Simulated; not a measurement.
# Single-point calculation of ZrO₂

- system: ZrO₂ (12 atoms in the cell)
- method: DFT PBE, scalar-relativistic, plane waves, PAW, no spin polarisation

The structure derives from an entry of the Crystallography Open Database. It belongs to a series of runs on one base structure; here: all atoms moved at random (sigma 0.3 A a component), cell strained at random (sigma 0.05). Figures and captions count atoms from 1; the log counts them from 0 in places.

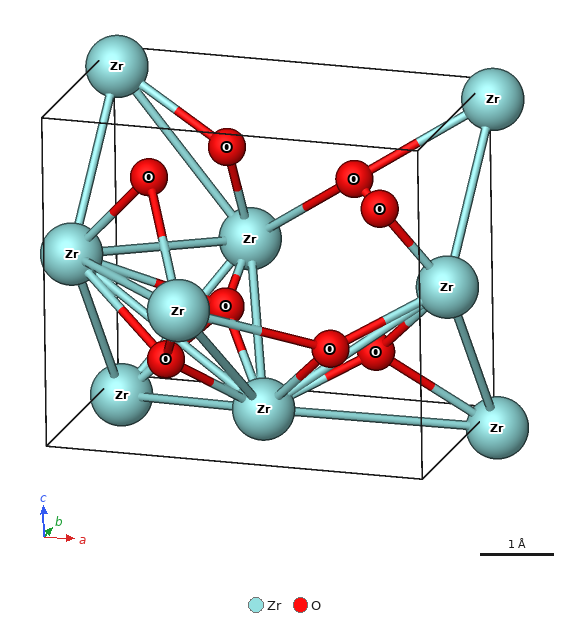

Fig. 1: The input geometry (ball-and-stick view of the cell of the calculation, seen slightly off an axis). An atom can appear more than once, as a periodic image.

Summary

| quantity | value |
| --- | --- |
| outcome | converged |
| space group (tolerance 0.01 Å) | P1 (1) |
| electrons treated | 96 |
| free energy | −21251.5616 eV |
| Fermi energy | 15.104 eV |
| gap on the k-point mesh | none (metallic) |
| pressure | 141.57 GPa |
| largest force (length of the vector) | 86.791 eV/Å |
| hardware | 1 thread of AMD EPYC (Zen 5), 32 GiB of memory available, shared host |
| wall time | 26 s |
| peak memory | 0.83 GiB |

The input
```yaml
crystal:
  lattice:
    - [5.3374665615, 0.0267873778, 0.1001870168]
    - [-0.0267873778, -4.7892407693, 0.1554857435]
    - [-0.1001870168, 0.1554857435, -4.7269334236]
  atoms:
    - { symbol: Zr, position: [-0.0243675239, 0.5090327418, 0.4712022166] }
    - { symbol: Zr, position: [0.3619340293, -0.0264210251, 0.4552944105] }
    - { symbol: Zr, position: [0.4849351658, 0.4911327765, 0.0544375614] }
    - { symbol: Zr, position: [0.0328826931, -0.1267340102, -0.0312402593] }
    - { symbol: O, position: [0.2831125332, 0.1998983087, 0.2496993473] }
    - { symbol: O, position: [0.7518168772, 0.6715025642, 0.2161859846] }
    - { symbol: O, position: [0.8259159853, 0.3664837383, 0.7258951346] }
    - { symbol: O, position: [0.3388512299, 0.791070073, 0.7722473579] }
    - { symbol: O, position: [0.6868858505, 0.7407441096, 0.7209183474] }
    - { symbol: O, position: [0.2162690158, 0.3458268813, 0.7653349595] }
    - { symbol: O, position: [0.3362667838, 0.7546312402, 0.2941288529] }
    - { symbol: O, position: [0.7054973601, 0.2828326018, 0.3058960866] }
basis:
  ecutwfc: 420
kpoints:
  mp_grid: { grid: [6, 6, 6] }
hamiltonian:
  xc: pbe
scf:
  occupations: { method: gaussian, width: 0.05 }
output:
  forces: true
  stress: true
  eigenvalues: true
```

Launch command:
```bash
dft run input.yaml --threads 1 --pin off --max-ram 2560MiB --backend cpu --events-out ev --progress --plain --runs-dir out
```

Output
```
Engine: dft, x86_64-unknown-linux-gnu
Pseudopotentials: kind: paw
Pseudopotential: Zr, paw, valence charge 12, recommended cutoff 420 eV (normal), Zr.paw
Pseudopotential: O, paw, valence charge 6, recommended cutoff 420 eV (normal), O.paw
Functional definition: PBE
  parameter kappa = 0.804
  parameter beta = 0.06672455060314922
  exchange = pbe_x(kappa = kappa, mu = beta*pi^2/3)
  correlation = pbe_c(beta = beta)
Crystal: 12 atoms, lattice volume = 120.650 Å³
Basis set: ecut = 420 eV, 2339 PW (Γ), exchange–correlation on 72×72×64 points (8 copies of the dense FFT grid, shifted against one another)
Bands: 60, of which v1, the nominal top of the filled ones, is band 48 counted from 1 (47 counted from 0)
Symmetry: 1 space group operations
Space group: P1 (ITA 1), of the structure as read, at distance tolerance 4.9e-5 Å
k-points: 112 of 216 (time reversal used)
Non-local potential: Zr, projectors of the file, l = 0: 3, l = 1: 2, l = 2: 2, l = 3: 2
Non-local potential: O, projectors of the file, l = 0: 2, l = 1: 2, l = 2: 1
PAW form: soft (Blöchl's): semilocal exchange-correlation on the pseudo side does not see the compensation charge
PAW one-centre angular grid: Zr, 590 points (default); XC on 64 Gauss nodes
PAW one-centre angular grid: O, 110 points (default); XC on 64 Gauss nodes
Initial density: superposition of atomic densities (neutral atoms: chi_scale 0, normalization atom), corrected by the library's trained network
Initial wavefunctions: pseudopotential atomic-orbital guess
Functional: x = pbe(κ = 0.804, μ = 0.2195149727645171), c = pbe(β = 0.06672455060314922)
SCF iter   1: F=—  HF=-21251.992270 eV  |F-HF|=—  |Δ(HF+E_count)|=         —  Δρ=3.48e-2  dr2=1.83e0  ethr=1.77e-3  ⟨swp⟩=6.0  Hψ=26148  notcnv=0  defer=141
preconditioner: auto → Kerker (q_TF=auto, 2.626 Å⁻¹)  [metal: Δε(μ)=0.035 eV  Ē_g=16.556 eV  σ=0.050 eV  W_gap=0.38  n_scr=28 (ndim 8)  ℏωp=31.4 eV  f_vac=0.020  D(μ)=0.28/eV (n_scr^D=0)]
SCF iter   2: F=—  HF=-21251.698476 eV  |F-HF|=—  |Δ(HF+E_count)|=   2.94e-1  Δρ=1.90e-2  dr2=5.01e-1  ethr=1.77e-3  ⟨swp⟩=2.0  Hψ=8397  notcnv=0  defer=689
preconditioner: auto → LDOS  [metal: Δε(μ)=0.030 eV  Ē_g=16.556 eV  σ=0.050 eV  W_gap=0.33  n_scr=28 (ndim 8)  ℏωp=31.4 eV  f_vac=0.019  D(μ)=1.31/eV (n_scr^D=6)  β→1.0]
SCF iter   3: F=—  HF=-21251.598465 eV  |F-HF|=—  |Δ(HF+E_count)|=   1.00e-1  Δρ=1.18e-2  dr2=1.89e-1  ethr=5.22e-4  ⟨swp⟩=3.1  Hψ=12113  notcnv=0  defer=689
SCF iter   4: F=—  HF=-21251.565518 eV  |F-HF|=—  |Δ(HF+E_count)|=   3.29e-2  Δρ=3.79e-3  dr2=2.45e-2  ethr=1.97e-4  ⟨swp⟩=2.6  Hψ=11459  notcnv=0  defer=655
SCF iter   5: F=—  HF=-21251.561605 eV  |F-HF|=—  |Δ(HF+E_count)|=   3.91e-3  Δρ=1.04e-3  dr2=1.06e-3  ethr=2.55e-5  ⟨swp⟩=2.0  Hψ=9469  notcnv=0  defer=655
SCF iter   6: F=—  HF=-21251.561582 eV  |F-HF|=—  |Δ(HF+E_count)|=   2.26e-5  Δρ=3.93e-4  dr2=1.76e-4  ethr=1.10e-6  ⟨swp⟩=2.0  Hψ=9469  notcnv=0  defer=655
SCF iter   7: F=—  HF=-21251.561597 eV  |F-HF|=—  |Δ(HF+E_count)|=   1.49e-5  Δρ=1.25e-4  dr2=1.05e-5  ethr=1.83e-7  ⟨swp⟩=2.0  Hψ=8746  notcnv=0  defer=655
SCF iter   8: F=—  HF=-21251.561600 eV  |F-HF|=—  |Δ(HF+E_count)|=   3.05e-6  Δρ=4.93e-5  dr2=2.11e-6  ethr=1.09e-8  ⟨swp⟩=2.0  Hψ=9740  notcnv=0  defer=655
SCF iter   9: F=—  HF=-21251.561601 eV  |F-HF|=—  |Δ(HF+E_count)|=   2.84e-7  Δρ=2.11e-5  dr2=3.99e-7  ethr=2.19e-9  ⟨swp⟩=2.0  Hψ=8761  notcnv=0  defer=655
SCF iter  10: F=-21251.561601 eV  HF=-21251.561601 eV  |F-HF|=5.10e-8  |Δ(HF+E_count)|=   6.87e-9  Δρ=8.85e-6  dr2=7.48e-8  ethr=1.04e-10  ⟨swp⟩=12.7  Hψ=29236  notcnv=0
SCF 1 converged in 10 iterations: F = -21251.561601 eV  dr2 = 7.48e-8
  greatest PAW one-centre occupation: 1.004 electrons in one spin orbital (limit 2), on the Zr atom at site 1 (counted from 0), in its partial waves of l = 1
```

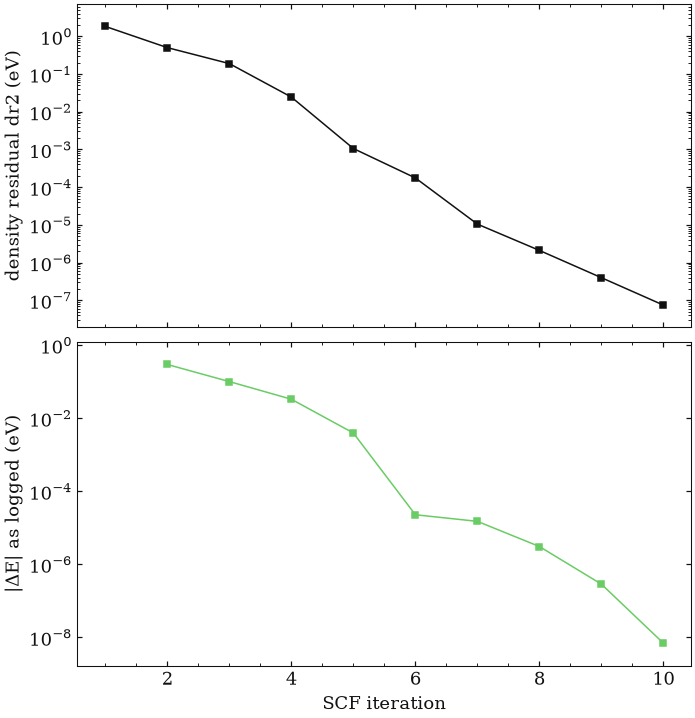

Fig. 2: Convergence of the self-consistent field: density residual dr2 and size of the energy change against the SCF iteration. The residual falls at every step.

```
SCF converged after 10 iterations
Free energy (F): -21251.561601 eV
Harris-Foulkes:  -21251.561601 eV  (|F-HF|=5.10e-8)
Internal energy: -21251.559559 eV  (E = F + TS)
E sigma→0 (E₀):  -21251.560580 eV
Entropy (-TS):   -0.002042 eV (-0.170 meV/atom)
Fermi energy:    15.104012 eV
--- Per-component energies (eV) ---
  E_band       = -139.704198
  E_kinetic    = 2882.944875
  E_local      = -5409.554180  (includes V_loc(G=0)·N_el)
  E_nonlocal   = 710.591619
  E_hartree    = 1928.669153
  E_xc         = -1270.666892
  E_vxc        = -1562.216864  (∫ρ·V_xc dr)
  E_paw        = -13092.754097  (= ΣΔE_a)
  E_vpaw       = -618.828069  (= ΣTr[D̂ρ^β])
  E_aug_tail   = 0.020360  (compensation charges beyond the density's cutoff)
  E_ewald      = -7000.810396
  E_smearing   = -0.002042  (= −TS)
  E_closure    = 0.000000  (closes the sum)
  Σ components = -21251.561601   (vs F -21251.561601, Δ=0.00e0)
--- Forces (eV/Å), atoms counted from 1 ---
  atom   1  Zr     4.58661919     0.47802988     3.07526655
  atom   2  Zr    23.50955459   -58.35646705   -59.78746470
  atom   3  Zr     2.03591641     8.46151698     9.44447278
  atom   4  Zr    -5.70752620    -3.54469622     1.39208639
  atom   5  O    -10.97671937   -16.26211701    15.46370165
  atom   6  O      6.02818929   -10.94419451     1.74890161
  atom   7  O     -4.98629915     6.56681279   -10.12907927
  atom   8  O     -6.04859929     2.01398868    -8.17106403
  atom   9  O      4.03060816    -4.28707148    -0.01326589
  atom  10  O      2.30806917     2.86677592    -0.87442888
  atom  11  O    -13.23089316    64.88273571    45.57918902
  atom  12  O     -1.54882585     8.12477860     2.27179510
  max |Σ_I F_I| component: 1.10e-4 eV/Å
--- Stress (GPa, compression-positive) ---
       67.050484       0.632659     -18.970274
        0.632675     193.244058      31.362265
      -18.970272      31.362263     164.404537
  P = ⅓ Tr σ = 141.5664 GPa (1415.664 kbar)
--- Band table (eV; the first three rows and the last of 112) ---
  k-point 0: bands = ["-35.2966", "-34.9954", "-33.5594", "-33.0439", "-18.6738", "-14.6229", "-13.6881", "-13.3953", "-13.1651", "-12.9016", "-12.8659", "-12.5357", "-12.0117", "-11.5641", "-11.2811", "-11.0079", "-5.4715", "-3.7659", "-2.8281", "-2.4922", "-2.2950", "-1.7554", "-1.4088", "-1.1201", "3.5886", "4.2027", "6.9609", "7.4659", "7.7666", "7.8918", "8.0780", "8.6301", "9.2145", "9.5988", "9.9782", "10.5503", "10.6327", "11.0296", "11.4945", "11.9401", "12.3815", "12.6562", "12.9394", "13.2195", "13.4633", "14.0560", "14.3489", "14.6913", "15.1339", "16.4868", "16.8044", "17.7061", "18.2743", "18.5423", "19.0263", "19.5126", "19.7019", "20.0895", "20.4461", "20.8850"]
  k-point 1: bands = ["-35.2900", "-35.0014", "-33.5594", "-33.0449", "-18.6724", "-14.6184", "-13.6898", "-13.3797", "-13.1411", "-12.9367", "-12.8508", "-12.5515", "-12.0259", "-11.6147", "-11.2822", "-11.0026", "-5.3014", "-3.7042", "-2.8203", "-2.4719", "-2.3411", "-1.8143", "-1.5221", "-1.1238", "3.6145", "4.1953", "6.9358", "7.4640", "7.7541", "7.9790", "8.2390", "8.4872", "9.2564", "9.4997", "9.9919", "10.3281", "10.7998", "11.2802", "11.5024", "11.8469", "12.2368", "12.5241", "12.9610", "13.2334", "13.4099", "14.0039", "14.4028", "14.7683", "15.1848", "16.4310", "16.9288", "17.7582", "18.2250", "18.4641", "18.7986", "19.5420", "19.7931", "20.1557", "20.5254", "20.9750"]
  k-point 2: bands = ["-35.2759", "-35.0145", "-33.5594", "-33.0468", "-18.6694", "-14.6157", "-13.6328", "-13.3711", "-13.1663", "-12.9863", "-12.8002", "-12.5776", "-12.0653", "-11.7068", "-11.2837", "-10.9918", "-4.9098", "-3.5523", "-2.8487", "-2.5582", "-2.3687", "-1.9696", "-1.6836", "-1.1309", "3.6590", "4.1851", "6.8608", "7.3510", "7.7871", "8.1430", "8.4888", "8.6709", "9.0829", "9.4720", "9.9443", "10.1446", "10.7300", "11.2835", "11.6781", "11.8250", "12.1813", "12.4296", "12.8523", "13.0950", "13.3332", "14.0082", "14.3923", "15.0985", "15.3728", "16.3497", "17.1031", "17.3324", "17.9462", "18.3987", "18.9617", "19.6956", "19.8129", "20.2696", "20.4575", "20.9737"]
  k-point 111: bands = ["-35.2641", "-35.0211", "-33.5629", "-33.0494", "-18.6750", "-14.7198", "-13.6791", "-13.5452", "-13.0783", "-12.9406", "-12.7825", "-12.5419", "-11.9699", "-11.5286", "-11.3143", "-10.9417", "-5.0704", "-3.9772", "-2.8179", "-2.5981", "-2.2089", "-1.8831", "-1.5019", "-1.0665", "3.7762", "4.1589", "6.5446", "7.6347", "7.8554", "8.0897", "8.7117", "9.0726", "9.2126", "9.7386", "10.2806", "10.3944", "10.8440", "11.1250", "11.7173", "11.7874", "11.9230", "12.2424", "12.5059", "12.7400", "13.0310", "13.3412", "14.0915", "14.4775", "15.6593", "16.5721", "17.0405", "17.3969", "18.0423", "18.1705", "18.7623", "19.1518", "19.4704", "19.7178", "20.5135", "20.9071"]
```

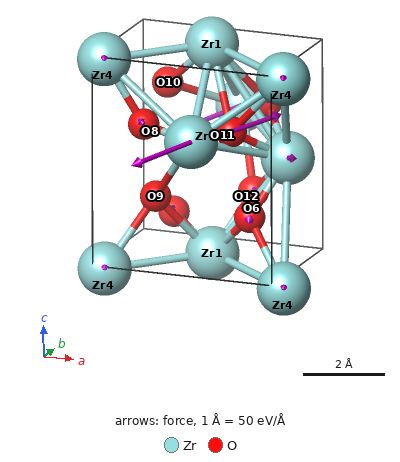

Fig. 3: Forces on the atoms as pink arrows (ball-and-stick view of the cell of the calculation, set on other vectors, seen slightly off an axis; atoms are numbered from 1 in the order of the input); the smallest are left out. The largest act on Zr2 (86.79 eV/Å); O11 (80.39 eV/Å). The geometry is not a stationary point of this energy.
